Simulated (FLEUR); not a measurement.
## A series of single points on CuI

System: CuI (F-43m, 2 atoms in the cell).
Method: Kohn-Sham DFT of a periodic cell, PBE, all-electron, no spin polarisation (FLEUR MaX-R8.1 (later development tree)).

The 7 runs differ only in the geometry, by an even scaling of the cell at fixed fractional positions. The structure derives from an entry of the Crystallography Open Database.

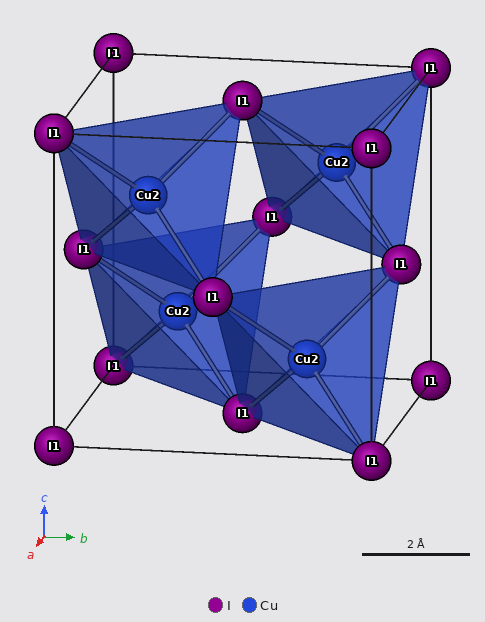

Figure 1. The structure of run 4 (polyhedral view of the cell 4 times as large as that of the calculation, set on its symmetry axes, seen slightly off an axis; polyhedra are completed across the faces of the cell; atoms are numbered from 1 in the order of the input).

## Input of run 4
```
<?xml version="1.0" encoding="UTF-8" standalone="no"?>
<fleurInput fleurInputVersion="0.39">
   <comment>
      CuI                                                                                                 
   </comment>
   <calculationSetup>
      <cutoffs Kmax="3.98" Gmax="12.3" GmaxXC="12.3" numbands="0"/>
      <scfLoop itmax="60" minDistance="0.00001" maxIterBroyd="15" imix="Anderson" alpha="0.05" precondParam="0.0" spinf="2.0" sdNocoIR="T"/>
      <coreElectrons ctail="T" frcor="F" kcrel="0" coretail_lmax="0"/>
      <xcFunctional name="pbe" relativisticCorrections="F"/>
      <magnetism jspins="1"/>
      <soc l_soc="F" theta="0.0" phi="0.0" spav="F"/>
      <expertModes spex="0" secvar="F"/>
      <geometryOptimization l_f="T" forcealpha="1.0" forcemix="BFGS" epsdisp="0.0005" epsforce="0.0002"/>
      <ldaU l_linMix="F" mixParam="0.05" spinf="1.0"/>
   </calculationSetup>
   <cell>
      <bzIntegration valenceElectrons="42.0" mode="hist" fermiSmearingEnergy="0.00183747">
         <kPointListSelection listName="default-1"/>
         <!-- k-points included here -->
         <xi:include xmlns:xi="http://www.w3.org/2001/XInclude" href="kpts.xml"> </xi:include>
      </bzIntegration>
      <!-- symmetry operations included here -->
      <xi:include xmlns:xi="http://www.w3.org/2001/XInclude" href="sym.xml"> </xi:include>
      <bulkLattice scale="1.0">
         <bravaisMatrix>
            <row-1>    0.0000000000000000     5.7287047467248993     5.7287047467248993</row-1>
            <row-2>    5.7287047467248993     0.0000000000000000     5.7287047467248993</row-2>
            <row-3>    5.7287047467248993     5.7287047467248993     0.0000000000000000</row-3>
         </bravaisMatrix>
      </bulkLattice>
   </cell>
   <atomSpecies>
      <species name="Iodine (I)" element="I" atomicNumber="53">
         <mtSphere radius="2.29" gridPoints="781" logIncrement="0.017"/>
         <atomicCutoffs lmax="9" lnonsphr="7"/>
         <electronConfig flipSpins="F">
            <coreConfig>(1s1/2) (2s1/2) (2p1/2) (2p3/2) (3s1/2) (3p1/2) (3p3/2) (4s1/2) (3d3/2) (3d5/2)</coreConfig>
            <valenceConfig>(4p1/2) (4p3/2) (5s1/2) (4d3/2) (4d5/2) (5p1/2) (5p3/2)</valenceConfig>
            <stateOccupation state="(5p1/2)" spinUp="0.833333" spinDown="0.833333"/>
            <stateOccupation state="(5p3/2)" spinUp="1.666667" spinDown="1.666667"/>
         </electronConfig>
         <energyParameters s="5" p="5" d="5" f="4"/>
         <lo type="SCLO" l="1" n="4" eDeriv="0"/>
         <lo type="SCLO" l="1" n="4" eDeriv="1"/>
         <lo type="SCLO" l="2" n="4" eDeriv="0"/>
         <lo type="SCLO" l="2" n="4" eDeriv="1"/>
         <lo type="SCLO" l="0" n="5" eDeriv="2"/>
         <lo type="SCLO" l="3" n="4" eDeriv="2"/>
      </species>
      <species name="Copper (Cu)" element="Cu" atomicNumber="29">
         <mtSphere radius="2.16" gridPoints="737" logIncrement="0.017"/>
         <atomicCutoffs lmax="9" lnonsphr="7"/>
         <electronConfig flipSpins="F">
            <coreConfig>(1s1/2) (2s1/2) (2p1/2) (2p3/2)</coreConfig>
            <valenceConfig>(3s1/2) (3p1/2) (3p3/2) (4s1/2) (3d3/2) (3d5/2)</valenceConfig>
            <stateOccupation state="(4s1/2)" spinUp="0.500000" spinDown="0.500000"/>
         </electronConfig>
         <energyParameters s="4" p="4" d="3" f="4"/>
         <lo type="SCLO" l="0" n="3" eDeriv="0"/>
         <lo type="SCLO" l="1" n="3" eDeriv="0"/>
         <lo type="SCLO" l="1" n="3" eDeriv="1"/>
         <lo type="SCLO" l="2" n="3" eDeriv="2"/>
         <lo type="SCLO" l="3" n="4" eDeriv="2"/>
      </species>
   </atomSpecies>
   <atomGroups>
      <atomGroup species="Iodine (I)">
         <relPos label="                   1">.0000000000 .0000000000 .0000000000</relPos>
         <force calculate="T" relaxXYZ="TTT"/>
      </atomGroup>
      <atomGroup species="Copper (Cu)">
         <relPos label="                   2">-1.000/4.000 -1.000/4.000 -1.000/4.000</relPos>
         <force calculate="T" relaxXYZ="TTT"/>
      </atomGroup>
   </atomGroups>
   <output dos="F" band="F" slice="F">
      <checks vchk="F" cdinf="F"/>
      <bandDOS minEnergy="-.5*Htr" maxEnergy="0.5*Htr" sigma="0.015" storeEVData="T"/>
      <vacuumDOS vacdos="F" integ="F" star="F" nstars="0" locx1="0.0" locy1="0.0" locx2="0.0" locy2="0.0" nstm="0" tworkf="0.0"/>
      <unfoldingBand unfoldBand="F" supercellX="1" supercellY="1" supercellZ="1"/>
      <plotting iplot="0" polar="F">
         <plot TwoD="T" vec1="  1.0  0.0  0.0" vec2="  0.0  1.0  0.0" vec3="  0.0  0.0  1.0" zero="  0.0  0.0  0.0" file="plot"/>
      </plotting>
      <chargeDensitySlicing numkpt="0" minEigenval="0.0" maxEigenval="0.0" nnne="0" pallst="F"/>
      <specialOutput eonly="F"/>
      <moessbauerParams electricFieldGradient="T" isomerShift="T" coreHyperfine="T" valenceHyperfine="T"/>
      <magneticCircularDichroism mcd="F" energyLo="-10.0" energyUp="0.0"/>
   </output>
  <!-- We include the file relax.xml here to enable relaxations (see documentation) -->
  <xi:include xmlns:xi="http://www.w3.org/2001/XInclude" href="relax.xml"> <xi:fallback/> </xi:include>
</fleurInput>
```

Command:
```bash
inpgen -f crystal.txt -profile fastHighL; fleur_MPI
```

Lattice vectors (Å) and fractional positions of run 4:
```
   0.000000    3.031500    3.031500
   3.031500    0.000000    3.031500
   3.031500    3.031500    0.000000
I   0.000000  0.000000  0.000000
Cu  0.750000  0.750000  0.750000
```

Run 3 has the same physical settings and fractional positions; its lattice vectors (Å) are:
```
   0.000000    3.011154    3.011154
   3.011154    0.000000    3.011154
   3.011154    3.011154    0.000000
```

## Results, with one run withheld

```csv
run,volume per atom (Å³),"free energy per atom, from the lowest run given (meV)",gap on the mesh (eV)
1,26.188,17.61,1.28
2,26.745,7.88,1.22
3,27.302,?,?
4,27.859,0.00,1.11
5,28.417,0.65,1.06
6,28.974,3.46,1.01
7,29.531,8.26,0.96
```

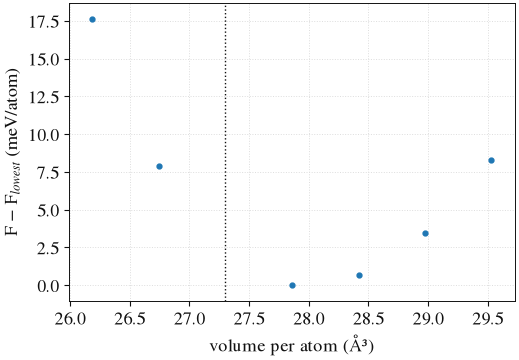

Figure 2. Free energy per atom of the runs given; the dotted line marks run 3.

Estimate the energy of run 3 from the others.

A cubic polynomial in V^(−2/3) (the Birch–Murnaghan form), fitted to the 6 runs given, misses them by at most 0.04 meV per atom. With x = V^(−2/3) − 0.10868 Å⁻², it reads F = −0.037333 + 325.48 x + 6.55e+05 x² + 1.4707e+07 x³ (meV per atom). At run 3 it gives 2.25 meV per atom, and the run itself gives 2.44. The fit has its minimum at 28.008 Å³ per atom, where V d²F/dV² gives 38.5 GPa: the bulk modulus at this level, since symmetry fixes the shape and the positions. The gap on the mesh goes, without turning, from 1.28 eV in run 1 to 0.96 eV in run 7; run 3 has 1.16 eV. These are gaps of this functional on this mesh, which can miss the band edges; they aren't the measured gap.

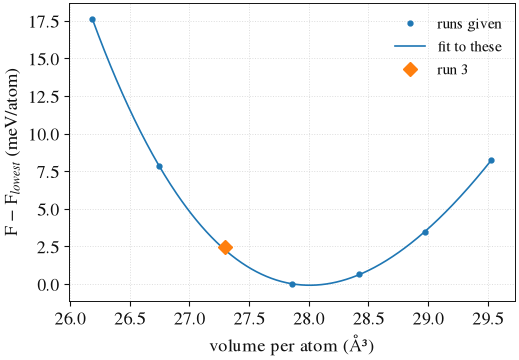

Figure 3. The fit and the withheld run.

## Output (run 3)
```
Welcome to FLEUR        (www.flapw.de)
      MaX-Release 8.1          (www.max-centre.eu)

 ========== k-point set info ==========
 Selected k-point list: default-1
 k-point list type: mesh
 8 x 8 x 8
 Number of k points: 29

 ------------Calculation Setup---------------------------
 Number of MPI-tasks      :            1
 Number of PE/node        :            1
 Number of OMP-threads    :            1
 Most efficient MPI parallelization for:
           1          29
 Additional eigenvalue parallelization possible
 Number of basis functions:          483
 Approximate size of matrices (H+S) per k-point:         0.007 GB
 --------------------------------------------------------

 Iteration:     1   Distance:       9.79588852 me/bohr^3

 Iteration:     2   Distance:       7.37945200 me/bohr^3

 Iteration:     3   Distance:       4.24618650 me/bohr^3

 Iteration:     4   Distance:       4.73141209 me/bohr^3

 Iteration:     5   Distance:       0.97140610 me/bohr^3

 Iteration:     6   Distance:       0.54964684 me/bohr^3

 Iteration:     7   Distance:       0.18854149 me/bohr^3

 Iteration:     8   Distance:       0.05011224 me/bohr^3

 Iteration:     9   Distance:       0.05186315 me/bohr^3

 Iteration:    10   Distance:       0.01030947 me/bohr^3

 Iteration:    11   Distance:       0.00152849 me/bohr^3

 Iteration:    12   Distance:       0.00122363 me/bohr^3

 Iteration:    13   Distance:       0.00020311 me/bohr^3

 Iteration:    14   Distance:       0.00017268 me/bohr^3

 Iteration:    15   Distance:       0.00003883 me/bohr^3

 Iteration:    16   Distance:       0.00002881 me/bohr^3

 Iteration:    17   Distance:       0.00001669 me/bohr^3

 Iteration:    18   Distance:       0.00000402 me/bohr^3

 ********************************************************************
 Run finished successfully
 Stop message:
   all done
 ********************************************************************
```

Wall times with 2 atoms in the input: PBE equation of state (6 runs), 36 to 44 s each; PBE single point, 61 s. They ran on one thread of Intel Xeon 6975P-C (Granite Rapids). The times give a sense of scale, and aren't a controlled comparison. The hosts were shared, so the times are rough.
